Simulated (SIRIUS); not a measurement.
**Sr: 7 runs along one coordinate**

System: Sr (Im-3m, 1 atom in the cell).
Method: Kohn-Sham DFT of a periodic cell, PBE, dojo-sr-pbe-0.4.1-standard, no spin polarisation (SIRIUS 7.10.0).

The 7 runs differ only in the geometry, by an even scaling of the cell at fixed fractional positions. The structure derives from an entry of the Crystallography Open Database.

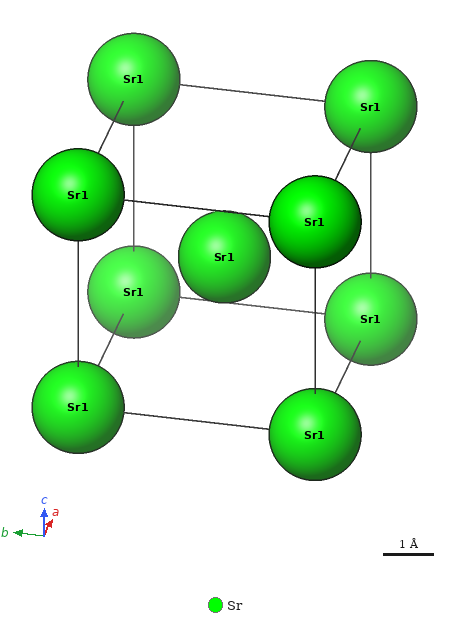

Figure 1. The structure of run 4 (spheres-only view of the cell 2 times as large as that of the calculation, set on its symmetry axes, seen at an oblique angle; atoms are numbered from 1 in the order of the input).

### Input of run 4
```
{
  "control": {
    "processing_unit": "cpu",
    "verbosity": 2,
    "num_bands_to_print": 11,
    "print_forces": true,
    "print_stress": true
  },
  "parameters": {
    "electronic_structure_method": "pseudopotential",
    "xc_functionals": ["XC_GGA_X_PBE", "XC_GGA_C_PBE"],
    "gk_cutoff": 8.3,
    "pw_cutoff": 16.6,
    "ngridk": [8, 8, 8],
    "shiftk": [0, 0, 0],
    "smearing": "fermi_dirac",
    "smearing_width": 0.0018374661,
    "num_bands": 11,
    "num_mag_dims": 0,
    "num_dft_iter": 100,
    "energy_tol": 1e-08,
    "density_tol": 1e-06
  },
  "iterative_solver": {
    "type": "davidson",
    "min_tolerance": 1e-10
  },
  "mixer": {
    "type": "anderson",
    "beta": 0.7,
    "max_history": 8
  },
  "settings": {
    "tol_ne": 1e-10
  },
  "unit_cell": {
    "lattice_vectors": [
      [-4.601483113464, 4.601483113464, 4.601483113464],
      [4.601483113464, -4.601483113464, 4.601483113464],
      [4.601483113464, 4.601483113464, -4.601483113464]
    ],
    "atom_coordinate_units": "lattice",
    "atom_types": ["Sr"],
    "atom_files": {
      "Sr": "Sr.json"
    },
    "atoms": {
      "Sr": [
        [0.0, 0.0, 0.0]
      ]
    }
  }
}
```

Command:
```bash
upf_to_json Sr.upf
OMP_NUM_THREADS=1 sirius.scf --input=sirius.json --output=out.json --task=0
```

Run 5 differs from it as follows:
```diff
-      [-4.601483113464, 4.601483113464, 4.601483113464],
-      [4.601483113464, -4.601483113464, 4.601483113464],
-      [4.601483113464, 4.601483113464, -4.601483113464]
+      [-4.63195739971, 4.63195739971, 4.63195739971],
+      [4.63195739971, -4.63195739971, 4.63195739971],
+      [4.63195739971, 4.63195739971, -4.63195739971]
```

### Results, with one run withheld

```tsv
run	volume per atom (Å³)	free energy per atom, from the lowest run given (meV)	pressure (GPa)
1	54.286	0.00	−0.07
2	55.441	1.32	−0.30
3	56.596	4.26	−0.51
4	57.751	8.63	−0.70
5	58.906	?	?
6	60.061	21.11	−1.02
7	61.216	28.97	−1.16
```

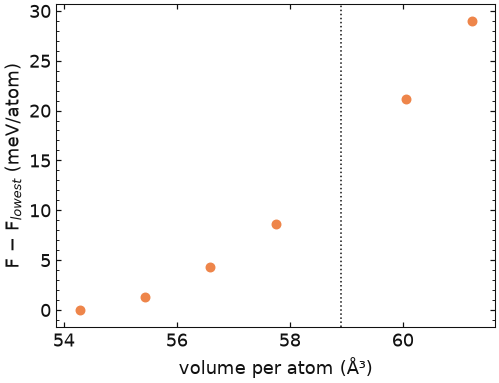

Figure 2. Free energy per atom of the runs given; the dotted line marks run 5.

Fit the runs given and predict run 5.

A cubic polynomial in V^(−2/3) (the Birch–Murnaghan form), fitted to the 6 runs given, misses them by under 0.01 meV per atom. With x = V^(−2/3) − 0.06715 Å⁻², it reads F = 7.4357 − 5248.2 x + 9.1569e+05 x² + 1.0117e+06 x³ (meV per atom). At run 5 it gives 14.29 meV per atom, and the run itself gives 14.30. The slope of the fit gives a pressure −dF/dV of −0.87 GPa there, and the run prints −0.87 GPa. The fit has no minimum inside this range.

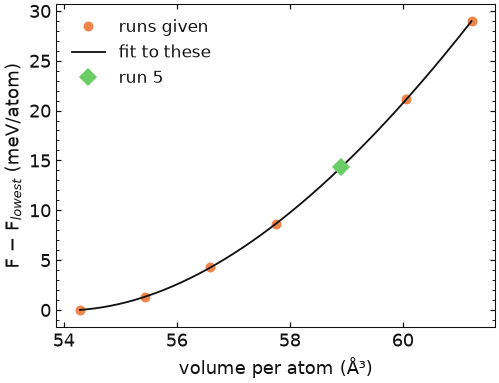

Figure 3. The fit and the withheld run.

### Some lines of the output (run 5)
```
[...]
[find] Total energy                   :     -34.23270094 (Ha),     -68.46540187 (Ry)
[find] Free energy (E-TS)             :     -34.23307878 (Ha),     -68.46615756 (Ry)
[find] Efermi                         :       0.17179394
[find] Total energy                   :     -34.23270095 (Ha),     -68.46540191 (Ry)
[find] Free energy (E-TS)             :     -34.23307879 (Ha),     -68.46615759 (Ry)
[find] Efermi                         :       0.17179352
[find] Total energy                   :     -34.23270096 (Ha),     -68.46540192 (Ry)
[find] Free energy (E-TS)             :     -34.23307880 (Ha),     -68.46615759 (Ry)
[find] Efermi                         :       0.17179331
[find] Total energy                   :     -34.23270096 (Ha),     -68.46540193 (Ry)
[find] Free energy (E-TS)             :     -34.23307880 (Ha),     -68.46615760 (Ry)
[find] Efermi                         :       0.17179325
[find] Efermi                         :       0.17179324
[find] Efermi                         :       0.17179330
```

Time and hardware: 7 timed runs behind this (PBE single point) needed 29 to 34 s of wall time each (median 33 s), on one thread of Arm Neoverse V1. The hosts were shared, so the times are rough.
